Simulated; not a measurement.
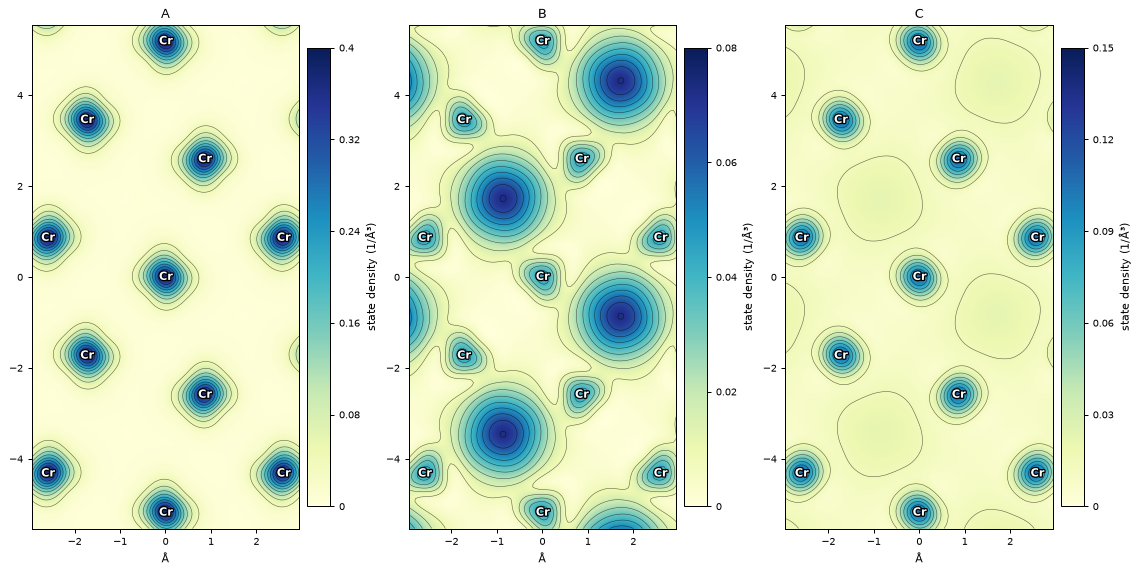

Cr₂B: densities of the states in three energy windows, on the (001) plane of the conventional cell.

Space group I4/mcm; the calculation finds a residual pressure of about −8 GPa at this fixed cell; spin-polarised.

The calculation used an electronic-structure code, DFT PBE, scalar-relativistic, plane waves, PAW.

Core electrons are frozen (PAW), so the fields are smoothed inside the atomic spheres.

The windows, about the Fermi level, are −11.4 to −7.6 eV, −7.6 to −3.8 eV and 0.0 to +1.2 eV. Which panel shows which?

Answer. Panel A: 0.0 to +1.2 eV, the empty states just over the Fermi level, mainly Cr 3d (95 %).
Panel B: −11.4 to −7.6 eV, the lower third of the occupied valence band, mainly B 2s (40 %), Cr 4s (20 %) and Cr 3d (20 %).
Panel C: −7.6 to −3.8 eV, the middle third of the occupied valence band, mainly Cr 3d (45 %), B 2p (35 %) and Cr 4s (10 %).
The characters are Löwdin shares on a minimal set of atomic orbitals. At the bottom of an sp band the diffuse p orbitals of such a set take a share of s-like charge between the atoms, so the p share there is overstated.

Cost of the run: 71 s on 2 threads of Arm Neoverse N1, on a shared host, peak memory 0.7 GiB.
